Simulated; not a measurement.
HgBr2. A set of calculations on one system.

Space group Cmc2_1; not relaxed (largest force 0.5 eV/Å); the calculation finds a residual pressure of about 3 GPa at this fixed cell.

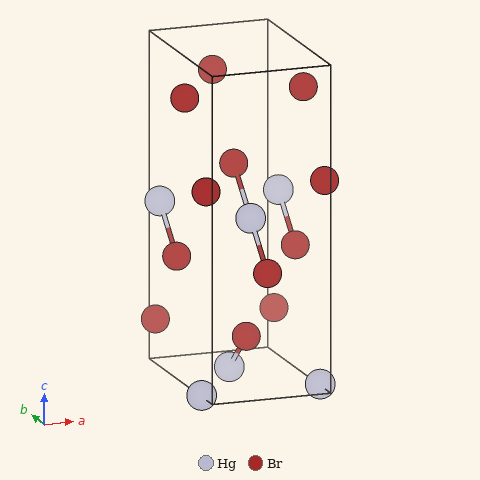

The conventional cell.

```
Hg Br
1.0
     4.62800    0.00000    0.00000
     0.00000   -6.80200    0.00000
     0.00000    0.00000  -12.47600
Hg Br
4 8
Direct
  0.00000 0.83130 0.50410
  0.50000 0.33130 0.50410
  0.00000 0.16870 0.00410
  0.50000 0.66870 0.00410
  0.00000 0.09940 0.63460
  0.50000 0.59940 0.63460
  0.00000 0.90060 0.13460
  0.50000 0.40060 0.13460
  0.00000 0.43630 0.87330
  0.50000 0.93630 0.87330
  0.00000 0.56370 0.37330
  0.50000 0.06370 0.37330
```

Method: DFT PBE, scalar-relativistic, plane waves, PAW.

Core electrons are frozen (PAW), so the maps are meaningful between the atoms, not at the nuclei.

Part 1: Bonding charge

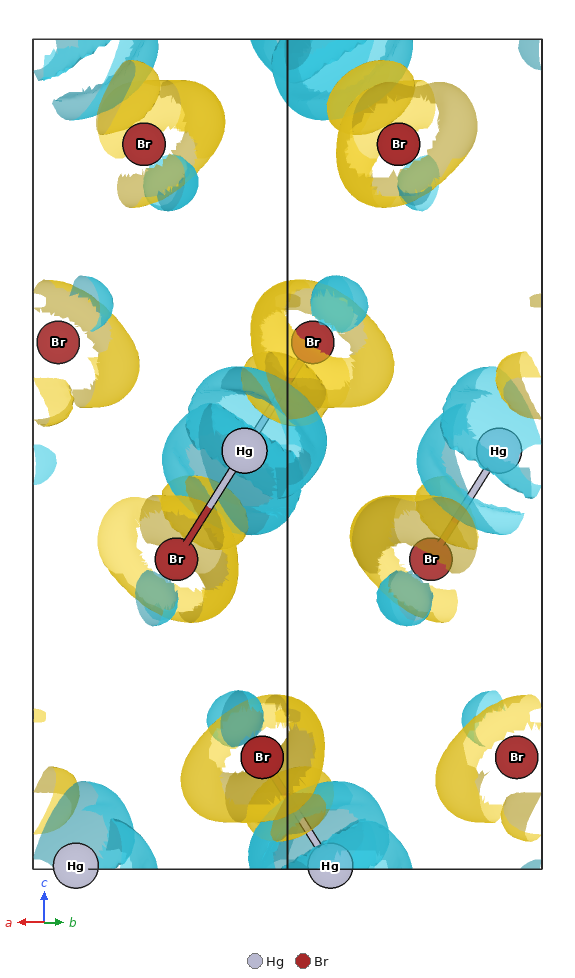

Bonding charge density, ρ(crystal) − Σ ρ(neutral atoms): yellow surfaces at +0.03 and cyan ones at −0.03 e/Å³, in the conventional cell seen along [110] (the regions close to the nuclei are left out). Cores are masked to 0.9 Å (Hg) and 0.8 Å (Br).

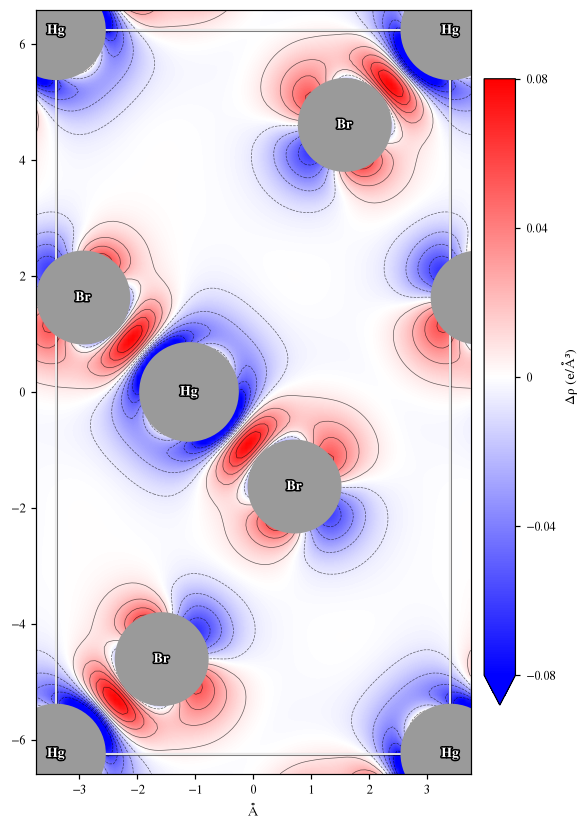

The same field as a map on the (100) plane of the conventional cell, with grey discs over the atomic cores.

Where does charge go when the atoms form this crystal?

Br–Hg (2.44 Å): Δρ is +0.06 e/Å³ at the midpoint.
Over the whole cell, outside the masked cores, the largest gain, 0.08 e/Å³, lies 1.1 Å from a bromine nucleus and 1.3 Å from a mercury one, and the largest loss lies at the edge of the masked core of Hg.
The rearranged charge, half the integral of |Δρ|, is about 0.20 e an atom.
Bader charges: Hg +0.63 and Br −0.32 e.

Part 2: States by energy

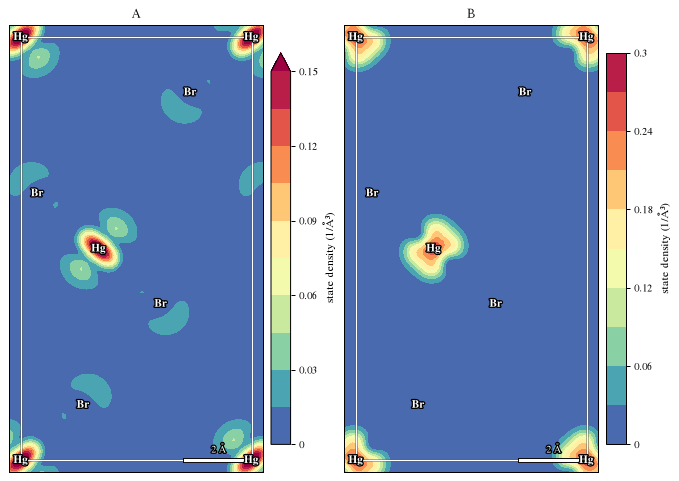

HgBr2: densities of the states in two energy windows, on the (100) plane of the conventional cell.

The windows, about the valence-band maximum, are −5.7 to −5.0 eV and −3.58 to −3.10 eV. Which panel shows which?

Panel A: −3.58 to −3.10 eV, a separate group of bands, mainly Br 4p (40 %), Hg 6s (40 %) and Hg 5d (15 %).
Panel B: −5.7 to −5.0 eV, a separate group of bands, mainly Hg 5d (95 %).
The characters are Löwdin shares on a minimal set of atomic orbitals.

Part 3: Change of volume

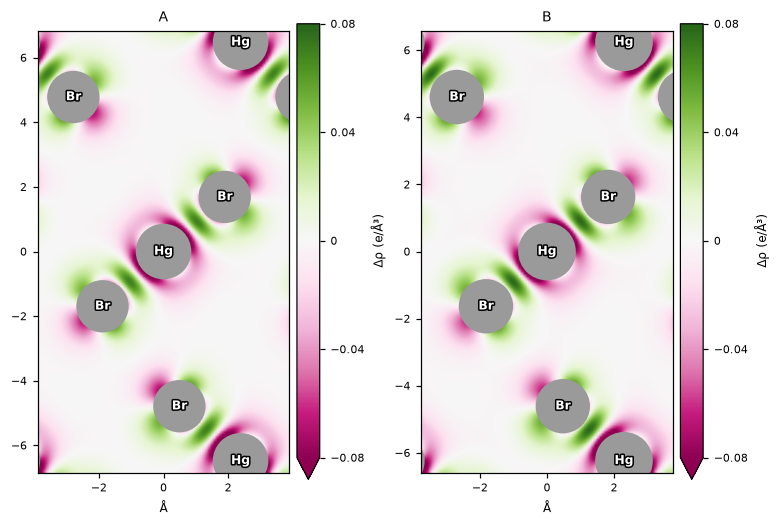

HgBr2: deformation density on the (100) plane of the conventional cell at two volumes, with the same fractional coordinates and one colour scale. Grey discs cover the cores.

Which panel is the larger cell, by how much, and what changes?

A is the larger cell: A has 112 % of the volume of B. From B to A, Br–Hg goes from 2.44 to 2.54 Å, and Δρ at its midpoint from +0.060 to +0.056 e/Å³. The pressure is 2.7 GPa in B and −1.0 GPa in A. Bader charges in B: Hg +0.63 and Br −0.32 e; in A: Hg +0.65 and Br −0.32 e. The rearranged charge is 0.20 e an atom in B and 0.21 e in A. The scaled cell isn't relaxed: forces reach 0.5 eV/Å.

Part 4: Moving an atom

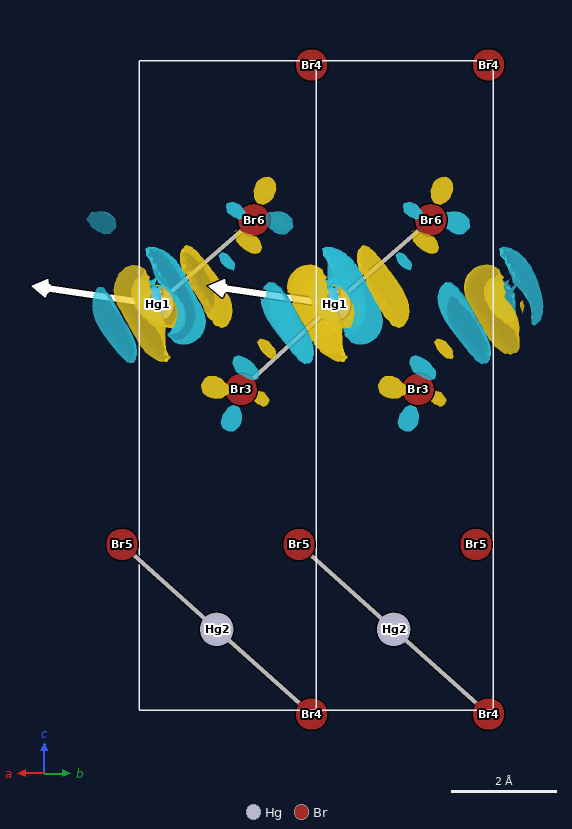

*Hg1 was moved by 0.05 Å roughly along [2 −1 0] in the axes of the cell drawn (arrow, not to scale). Change of the density less the rigid motion of the neutral atom's own density: yellow surfaces at +0.003 and cyan ones at −0.003 e/Å³, in the cell of the calculation (origin moved) seen along [110].*

Not relaxed before the move (largest force component 0.5 eV/Å).

How do the electrons respond beyond following the atom?

About 0.04 e is rearranged in the cell. Outside the cores the largest gain lies at the edge of the masked core of Hg, and the largest loss lies there too, on other sides.

How much does the computed force on the atom change?

The force on it changes by 0.37 eV/Å along the move, against it: a stiffness of about 7.5 eV/Å² for this sublattice shift.

Part 5: Putting it together

Charge passes from Hg (Pauling electronegativity 2.00) to Br (2.96), the direction that the scale predicts; the Bader charges fall short of whole formal charges, as they usually do. The two pressures give a mean stiffness −ΔP/Δln V of about 33 GPa over this range, with the atoms held at their fractional positions.

Run times: 71 s (base cell), 50 s (state densities), 70 s (scaled cell) and 75 s (moved atom), on 2 threads of Arm Neoverse N1 (shared host).
